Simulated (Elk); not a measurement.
# Ta (Im-3m) in Elk: equation of state

Aim: energy against volume of Ta in PBEsol, for its equilibrium volume and stiffness.

All numbers are computed with Elk 11.2.3 (patched build); they aren't measurements. Logs are shortened: lines on timing, memory, paths and dates and some standing lists are left out, and cuts for length are marked.

**Measured values to compare with.**

“Refinement of the equation of state of tantalum”, 2004, arxiv:cond-mat/0403080 quotes, for a bulk crystal of Ta: bulk modulus 194 GPa.

The runs below are set against these values where they give the same quantity.

**1. Starting point**

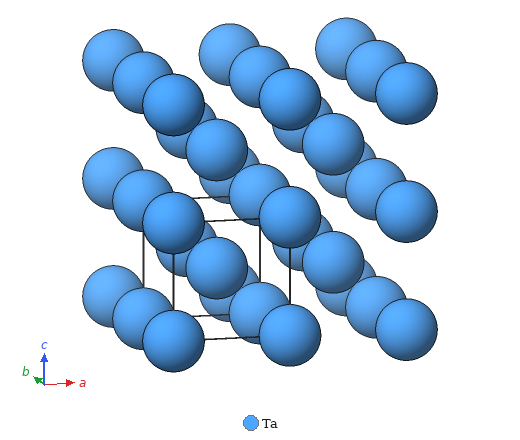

The structure, seen slightly off an axis (tantalum blue).

**2. Equation of state, PBEsol, 16.93 Å³/atom (volume scaled by 0.94)**

Contents of elk.in:

```
tasks
  0

xctype
  22

rgkmax
  10.0

gmaxvr
  20.0

lmaxapw
  10

lmaxo
  8

nrmtscf
  1.5

nxlo
  2

lorbcnd
  .true.

nempty
  8

epspot
  1e-06

epsengy
  1e-05

maxscl
  120

stype
  3

swidth
  0.001837466

tforce
  .true.

sppath
  './'

avec
  -3.05676608189 3.05676608189 3.05676608189
  3.05676608189 -3.05676608189 3.05676608189
  3.05676608189 3.05676608189 -3.05676608189

atoms
  1
  'Ta.in'
  1
  0.0000000000 0.0000000000 0.0000000000   0.000 0.000 0.000

ngridk
  11 11 11
```

Contents of Ta.in:

```
 'Ta'                                       : spsymb
 'tantalum'                                 : spname
  -73.0000                                  : spzn
   329847.8435                              : spmass
  0.234082E-06    2.5300    44.8877    700    : rminsp, rmt, rmaxsp, nrmt
  21                                        : nstsp
   1   0   1   2.00000  T                   : nsp, lsp, ksp, occsp, spcore
   2   0   1   2.00000  T
   2   1   1   2.00000  T
   2   1   2   4.00000  T
   3   0   1   2.00000  T
   3   1   1   2.00000  T
   3   1   2   4.00000  T
   3   2   2   4.00000  T
   3   2   3   6.00000  T
   4   0   1   2.00000  T
   4   1   1   2.00000  T
   4   1   2   4.00000  T
   4   2   2   4.00000  T
   4   2   3   6.00000  T
   4   3   3   6.00000  F
   4   3   4   8.00000  F
   5   0   1   2.00000  F
   5   1   1   2.00000  F
   5   1   2   4.00000  F
   5   2   2   3.00000  F
   6   0   1   2.00000  F
   1                                        : apword
    0.1500   0  F                           : apwe0, apwdm, apwve
   0                                        : nlx
   7                                        : nlorb
   0   2                                    : lorbl, lorbord
    0.1500   0  F                           : lorbe0, lorbdm, lorbve
    0.1500   1  F
   1   2                                    : lorbl, lorbord
    0.1500   0  F                           : lorbe0, lorbdm, lorbve
    0.1500   1  F
   2   2                                    : lorbl, lorbord
    0.1500   0  F                           : lorbe0, lorbdm, lorbve
    0.1500   1  F
   3   2                                    : lorbl, lorbord
    0.1500   0  F                           : lorbe0, lorbdm, lorbve
    0.1500   1  F
   3   2                                    : lorbl, lorbord
    0.1500   0  F                           : lorbe0, lorbdm, lorbve
   -0.8655   0  T
   0   2                                    : lorbl, lorbord
    0.1500   0  F                           : lorbe0, lorbdm, lorbve
   -2.6690   0  T
   1   2                                    : lorbl, lorbord
    0.1500   0  F                           : lorbe0, lorbdm, lorbve
   -1.3498   0  T
```

Potentials or basis: APW+lo converged.

Started as:

```sh
$ OMP_NUM_THREADS=2 elk
```

INFO.OUT:

```text
┌─────────────────────────┐
│ Elk code version 11.2.3 │
└─────────────────────────┘

All units are atomic (Hartree, Bohr, etc.)

┌─────────────────────────────────────────────────┐
│ Ground-state run starting from atomic densities │
└─────────────────────────────────────────────────┘

Lattice vectors :
  -3.056766082       3.056766082       3.056766082
   3.056766082      -3.056766082       3.056766082
   3.056766082       3.056766082      -3.056766082

Reciprocal lattice vectors :
 -0.1961946629E-16   1.027750430       1.027750430
   1.027750430     -0.1961946629E-16   1.027750430
   1.027750430       1.027750430     -0.1961946629E-16

Unit cell volume      :    114.2474745
Brillouin zone volume :    2.171165836

Muffin-tin inner radius fraction :   0.1000000000E-01

Nuclei treated as point charges

Species : 1 (Ta)
 parameters loaded from : Ta.in
 name : tantalum
 nuclear charge    :   -73.00000000
 electronic charge :    73.00000000
 atomic mass :    329847.8435
 muffin-tin radius :    2.530000000
 number of radial points in muffin-tin :   1049
 inner part over the whole radius :   0.9954742359E-02
 number on inner part of muffin-tin    :    758
 approximate nuclear radius :   0.1005189763E-03
 number of mesh points to nuclear radius :    409
 atomic positions (lattice), magnetic fields (Cartesian) :
  1 :   0.00000000  0.00000000  0.00000000    0.00000000  0.00000000  0.00000000

Total number of atoms per unit cell :    1
Total muffin-tin volume :    67.83442887
 ratio of muffin-tin to unit cell volume :   0.5937499202

Spin treatment :
 spin-unpolarised

Number of Bravais lattice symmetries :   48
Number of crystal symmetries         :   48
Crystal has inversion symmetry
Real symmetric eigensolver will be used

k-point grid :     11    11    11
k-point offset :    0.000000000       0.000000000       0.000000000
k-point set is reduced with full crystal symmetry group
Total number of k-points :       56

Muffin-tin radius times maximum |G+k| :    10.00000000
 using average radius
Maximum |G+k| for APW functions       :    3.952569170
Maximum (1/2)|G+k|²                   :    7.811401522
Maximum |G| for potential and density :    20.00000000
Constant for pseudocharge density :   13
 order of it for each species :   20
 order of it for pair densities of each species (exact exchange by exxq0 0: 22) :   19
Radial integration step length :    1

G-vector grid sizes :     35    35    35
Number of G-vectors :    15587

Maximum angular momentum used for
 APW functions            :   10
 outer part of muffin-tin :    8
 inner part of muffin-tin :    2

Total nuclear charge    :   -73.00000000
Total core charge       :    46.00000000
Total valence charge    :    27.00000000
Total excess charge     :    0.000000000
Total electronic charge :    73.00000000

Effective Wigner radius, rₛ :   0.7202418949

Number of empty states         :      8
Total number of valence states :     22
Total number of core states    :     46

Conduction state local-orbitals added automatically
Third-order local-orbitals added for an l without core states : F
Total number of local-orbitals :    128

Exchange-correlation functional :     22     0     0
 PBEsol, Phys. Rev. Lett. 100, 136406 (2008)
 gradient requirement :    1
 generalised gradient approximation (GGA)

Smearing type :    3
[... 16 lines left out ...]

Energies :
 Fermi                       :     0.30653993244448
 sum of occupied eigenvalues :     -9555.1766859625
 electron kinetic            :      17529.559303762
 core electron kinetic       :      16945.309026255
 Coulomb                     :     -32838.759464409
 Coulomb potential           :     -26672.348682532
 nuclear-nuclear             :     -1586.1104949549
 electron-nuclear            :     -35866.611740906
 Madelung                    :     -19502.585123143
 xc potential                :     -412.38730719216
 exchange                    :     -307.76892105826
 correlation                 :     -4.9562685550896
 electron entropic           :    -0.23040880717800E-03
 total energy                :     -15621.925580669

Density of states at Fermi energy :    18.47481642
 (states/Hartree/unit cell)

Estimated indirect band gap :   0.3933658297E-02
 from k-point 3 to k-point 24
Estimated direct band gap   :   0.1268658515E-01
 at k-point 3

Charges :
 core                        :    46.00000000
 valence                     :    27.00000000
 interstitial                :    1.961251443
 muffin-tins (core leakage)
  species : 1 (Ta)
   atom 1                    :    71.03874856     (  0.5007621553E-06)
 total in muffin-tins        :    71.03874856
 total calculated charge     :    73.00010146
 total charge                :    73.00000000
 error                       :   0.1014585249E-03

┌─────────────────┐
│ Loop number : 2 │
└─────────────────┘

Energies :
 Fermi                       :     0.30823773115836
 sum of occupied eigenvalues :     -9555.1679635840
 electron kinetic            :      17529.546550849
 core electron kinetic       :      16945.241846694
 Coulomb                     :     -32838.913735443
 Coulomb potential           :     -26672.265637251
 nuclear-nuclear             :     -1586.1104949549
 electron-nuclear            :     -35867.002109097
 Madelung                    :     -19502.780916817
 xc potential                :     -412.44887718180
 exchange                    :     -307.77573704907
 correlation                 :     -4.9563250823159
 electron entropic           :    -0.22902412375255E-03
 total energy                :     -15622.099475749

Density of states at Fermi energy :    18.27837790
 (states/Hartree/unit cell)

Estimated indirect band gap :   0.4053793811E-02
 from k-point 3 to k-point 24
Estimated direct band gap   :   0.1270888293E-01
 at k-point 3

Charges :
 core                        :    46.00000000
 valence                     :    27.00000000
 interstitial                :    1.959878361
 muffin-tins (core leakage)
  species : 1 (Ta)
   atom 1                    :    71.04012164     (  0.4984301114E-06)
 total in muffin-tins        :    71.04012164
 total calculated charge     :    73.00010152
 total charge                :    73.00000000
 error                       :   0.1015177216E-03

RMS change in Kohn-Sham potential (target) :   0.1189818215     (  0.1000000000E-05)
Absolute change in total energy (target)   :   0.1738950802     (  0.1000000000E-04)

[... 13 loops left out; their totals and residuals stand in TOTENERGY.OUT and RMSDVS.OUT ...]

┌──────────────────┐
│ Loop number : 16 │
└──────────────────┘

Energies :
 Fermi                       :     0.50865271387286
 sum of occupied eigenvalues :     -9545.1321842032
 electron kinetic            :      17535.319605790
 core electron kinetic       :      16946.064281042
 Coulomb                     :     -32843.816403510
 Coulomb potential           :     -26668.256897545
 nuclear-nuclear             :     -1586.1104949549
 electron-nuclear            :     -35880.782709804
 Madelung                    :     -19509.687954738
 xc potential                :     -412.19489244782
 exchange                    :     -308.02296798132
 correlation                 :     -4.9582727697759
 electron entropic           :    -0.23152503244981E-03
 total energy                :     -15621.478269997

Density of states at Fermi energy :    17.62838942
 (states/Hartree/unit cell)

Estimated indirect band gap :   0.4715447109E-02
 from k-point 34 to k-point 28
Estimated direct band gap   :   0.1407198394E-01
 at k-point 3

Charges :
 core                        :    46.00000000
 valence                     :    27.00000000
 interstitial                :    1.876514785
 muffin-tins (core leakage)
  species : 1 (Ta)
   atom 1                    :    71.12348522     (  0.4058729175E-06)
 total in muffin-tins        :    71.12348522
 total calculated charge     :    73.00010249
 total charge                :    73.00000000
 error                       :   0.1024939062E-03

RMS change in Kohn-Sham potential (target) :   0.8764675828E-08 (  0.1000000000E-05)
Absolute change in total energy (target)   :   0.9319001038E-05 (  0.1000000000E-04)

Convergence targets achieved

┌──────────────────┐
│ Loop number : 17 │
└──────────────────┘

Energies :
 Fermi                       :     0.50865271391289
 sum of occupied eigenvalues :     -9545.1321843562
 electron kinetic            :      17535.319605655
 core electron kinetic       :      16946.064280924
 Coulomb                     :     -32843.816403520
 Coulomb potential           :     -26668.256897490
 nuclear-nuclear             :     -1586.1104949549
 electron-nuclear            :     -35880.782709903
 Madelung                    :     -19509.687954775
 xc potential                :     -412.19489252120
 exchange                    :     -308.02296798277
 correlation                 :     -4.9582727697146
 electron entropic           :    -0.23152504426010E-03
 total energy                :     -15621.478270143

Density of states at Fermi energy :    17.62839084
 (states/Hartree/unit cell)

Estimated indirect band gap :   0.4715446227E-02
 from k-point 34 to k-point 28
Estimated direct band gap   :   0.1407198410E-01
 at k-point 3

Charges :
 core                        :    46.00000000
 valence                     :    27.00000000
 interstitial                :    1.876514777
 muffin-tins (core leakage)
  species : 1 (Ta)
   atom 1                    :    71.12348522     (  0.4058747862E-06)
 total in muffin-tins        :    71.12348522
 total calculated charge     :    73.00010249
 total charge                :    73.00000000
 error                       :   0.1024939042E-03

┌──────────────────────────────┐
│ Self-consistent loop stopped │
└──────────────────────────────┘

Wrote STATE.OUT

Warning : forces can be off the total's slope at a low rgkmax or by a GGA

Forces :
 species :    1 (Ta)
  atom :    1
   Hellmann-Feynman          :     0.00000000   -0.00000000   -0.00000000
   IBS                       :     0.00000000    0.00000000    0.00000000
   total force               :     0.00000000    0.00000000    0.00000000
   total magnitude           :     0.00000000
```

Run time: 16 s. Hardware: 2 threads of Arm Neoverse V2, shared host; peak memory 0.09 GiB.

Results:

| Quantity | Value |
| --- | --- |
| Free energy | -425082.0789 eV |
| Band gap on the k mesh | none (metal or under the smearing width) |
| Density of states at the Fermi level | 0.65 states/eV per cell |

[end of part 1 of 2]
